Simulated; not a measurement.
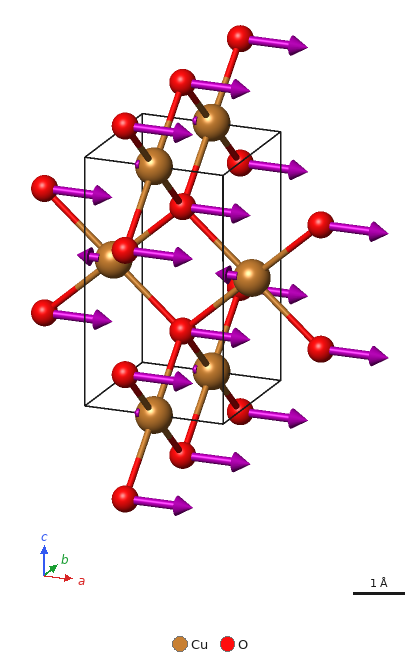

One vibrational mode of solid CuO at the zone centre. The purple arrows give the relative displacements of the atoms. A ball-and-stick model of the cell of the calculation, seen from a free direction.

Method: DFT PBE, scalar-relativistic, plane waves, PAW. (plane-wave cutoff 420 eV; k-point mesh 16 × 16 × 10; occupations fermi dirac; smearing width 0.15 eV; no spin polarisation)

The frequencies depend somewhat on the k-mesh and the smearing.

Q: Give the symmetry, activity and frequency of this mode.

A: This is the E_u mode (doubly degenerate; one member of the set is drawn) at 452 cm⁻¹, optical level 4 of 6, counted from below, infrared-active by symmetry. All motion is along a; it stretches short Cu–O bonds (1.96 Å); the kinetic energy is shared as O 75 %, Cu 25 %. In this calculation the crystal has no gap, so free carriers would screen its infrared response.
